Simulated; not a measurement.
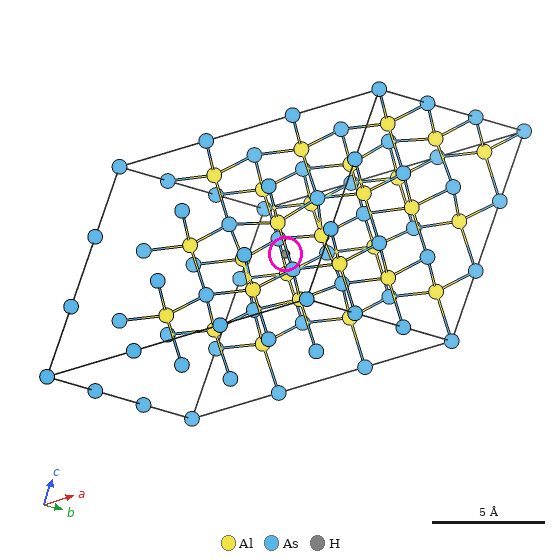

Crystal structure, ball-and-stick style, seen from a general direction. The supercell is outlined; an atom on or near a face, edge or corner is repeated at each equivalent position. The host is AlAs, in a cell of 54 sites, and the cell carries a charge of -1. A ring marks the defect's site.

### Which defect is modelled here, and what are its neighbours?

An interstitial hydrogen atom. It has no bonds drawn to it.

The atoms were relaxed in the host's cell with DFT PBE, scalar-relativistic, plane waves, PAW.

Timing: a run of the PBE relaxation behind this (55 atoms in its input) took 55 s of wall time on 4 threads of Arm Neoverse N1, with a peak memory of 1.6 GiB. The machine was shared, so the time is rough. The program was a development build.
